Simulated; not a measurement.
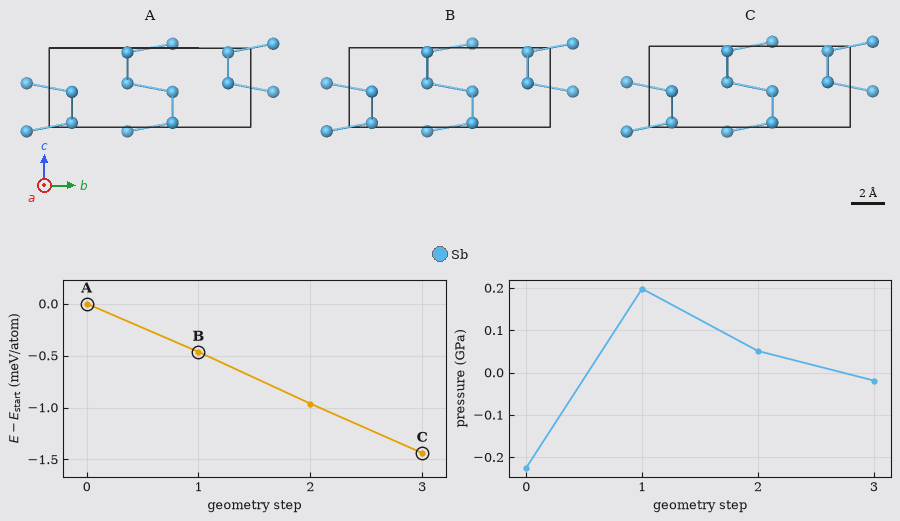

Frames of a relaxation of solid Sb (a generated structure, set up in Cmce), marked on the history of the run. The picture is a ball-and-stick view of the conventional cell (2 times the calculation's cell), seen along the a axis. Lengths and directions refer to the drawn axes.

Case: P → Sb on all its sites, cell and atoms relaxed.

These are results of DFT r2SCAN, scalar-relativistic, plane waves, PAW, not measurements. Settings: plane-wave cutoff 500 eV; k-point mesh 10 × 10 × 8; occupations gaussian; smearing width 0.01 eV; no spin polarisation; cell and atoms relaxed; force threshold 0.01 eV/Å; at most 60 steps.

Q: What happens along the run?

A: The run was cut off at its time limit before it had confirmed the relaxation, so the last structure need not be the relaxed one. After 3 geometry steps the energy has fallen by 1.4 meV per atom. Largest force component: 0.0063 eV/Å at the start, 0.024 eV/Å at the end. The pressure goes from −0.23 to −0.02 GPa. The largest moves relative to the cell, 0.010 Å, are those of Sb atoms. The drawn cell changes as follows: a 4.337 → 4.274 Å (−1.4 %), b 12.543 → 12.516 Å (−0.2 %), c 4.921 → 5.028 Å (+2.2 %); the volume changes by +0.5 %. Among the contacts that change: Sb–Sb 2.899 → 2.890 Å. The space group stays Cmce (No. 64). The run took 15 min on 1 thread of Intel(R) Xeon(R) Processor @ 2.50GHz (Skylake/Cascade Lake), with other jobs on the host, peak memory 1.2 GiB. From step 0 to 1: volume −1.3 %, energy −0.5 meV per atom. From step 1 to 3: Sb atoms move most (0.02 Å), volume +1.8 %, energy −1.0 meV per atom.

```csv
step,"E − E(0), meV/atom","largest force component, eV/Å","pressure, GPa","volume, Å³/atom"
0,0.00,0.0063,-0.23,33.467
1,-0.46,0.0609,0.20,33.041
2,-0.96,0.0118,0.05,33.341
3,-1.44,0.0241,-0.02,33.621
```
